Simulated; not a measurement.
System: Ti₃Al, space group P-6m2 (No. 187).

The given structure:
```xyz
4
Lattice="2.8958 0.0000 0.0000 -1.4479 2.5078 0.0000 0.0000 0.0000 9.1394" Properties=species:S:1:pos:R:3 pbc="T T T"
Ti    1.4479    0.8359    0.0000
Ti    0.0000    1.6719    6.8653
Ti    0.0000    1.6719    2.2741
Al    1.4479    0.8359    4.5697
```

Computed with an electronic-structure code: all atoms of one element of a crystal moved along a line, all else fixed, by plane-wave density functional theory with PAW datasets, free energies less that of the undisturbed cell; scalar-relativistic. Level: PBEsol, no spin polarisation.

```csv
setting,value
wave cutoff,420 eV
k mesh,18×18×6
occupations,Gaussian
smearing width,0.15 eV
k shift,"(0, 0, 0) (mesh steps)"
start,relaxed
moved element,Al
direction,"(0, 1, 0) (Cartesian unit vector)"
```

What does the calculation give for the energy change against displacement? The displacement takes the values −0.300, −0.225, −0.150, −0.075, 0.000, 0.075, 0.150, 0.225, 0.300 Å.

The energy rises on both sides of the starting structure, which is therefore a minimum along this path. The energy change is 0.1176 eV/cell at displacement −0.300 Å and 0.0722 eV/cell at 0.300 Å; the lowest computed point is at displacement 0.000 Å (0.0000 eV/cell). The harmonic force constant k (E = k x²/2 near the start) is 2.17 eV/Å².

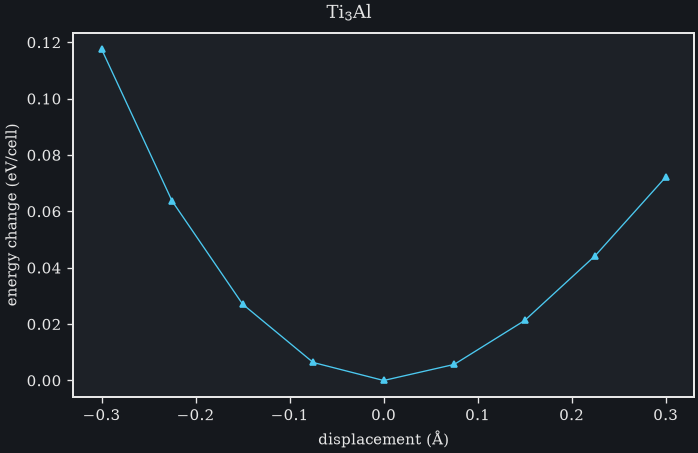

Timing: 9 of the runs behind this (PBEsol single point; inputs of 4 atoms) took 15 to 36 s of wall time each (median 36 s), on one thread of Intel Xeon Platinum 8488C (Sapphire Rapids). Launch command: `dft run input.yaml --threads 1 --pin off --max-ram 2560MiB --backend cpu --events-out ev --progress --plain --runs-dir out`. The hosts were shared with other jobs. The program was a development build.
